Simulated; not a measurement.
Read the following structure.

```
Ti Al
1.0
     3.94834    0.00000    0.00000
     0.00000    3.94834    0.00000
     0.00000    0.00000   11.54503
Ti Al
3 9
Direct
  0.00000 0.00000 0.25648
  0.00000 0.00000 0.59847
  0.00000 0.00000 0.94047
  0.50000 0.00000 0.08548
  0.50000 0.00000 0.42748
  0.50000 0.00000 0.76947
  0.00000 0.50000 0.08548
  0.00000 0.50000 0.42748
  0.00000 0.50000 0.76947
  0.50000 0.50000 0.94047
  0.50000 0.50000 0.25648
  0.50000 0.50000 0.59847
```

What would you see if this were drawn?

Answer. Chemical formula TiAl3. The symmetry is that of P4mm (No. 99), on a primitive tetragonal lattice. With Z = 3, the cell contains 3 Ti, 9 Al. Ti is coordinated by twelve Al in a distorted cuboctahedral arrangement at 2.59 to 2.79 Å. Al is linked to eight Al and four Ti in a distorted cuboctahedral arrangement (2.59 to 2.79 Å to Al, 2.59 to 2.79 Å to Ti). The bonds build a three-dimensional framework.

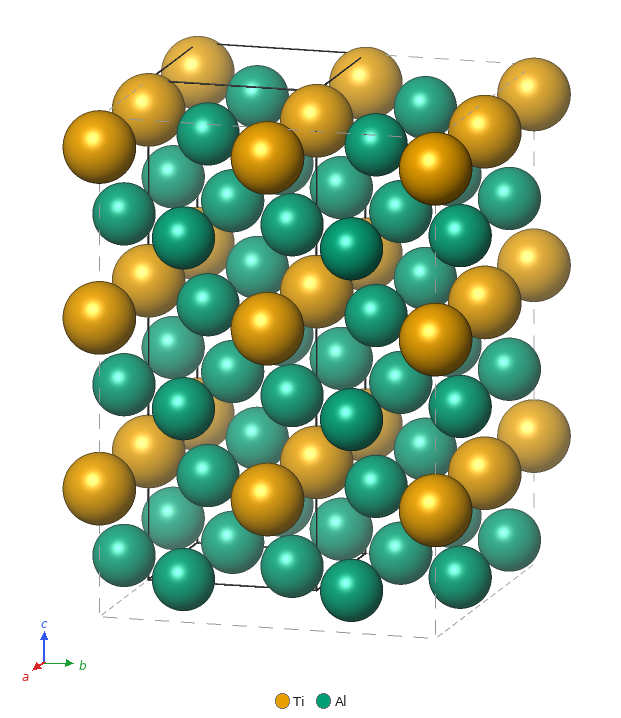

Crystal structure, spheres-only style, seen slightly off an axis. A 2×2×1 array of cells is drawn; the conventional unit cell has the solid edges. Colours: titanium orange, aluminium teal.

Provenance: a structure listed in the Materials Project. The crystal was then opened or pressed together across a cut. An electronic-structure calculation with the program was run on it.

At this level of theory the run's own cell isn't at rest (forces up to 1.8 eV/Å), so its distances can differ from those at equilibrium, the more so the softer the solid.

A run of the PBEsol single point behind this (12 atoms in its input) took 32 s on 2 threads of Arm Neoverse V2, with a peak memory of 0.71 GiB. Command: `dft run input.yaml --threads 2 --pin off --max-ram 5120MiB --backend cpu --events-out ev --progress --plain --runs-dir out`. The host was shared with other jobs. The program was a development build.
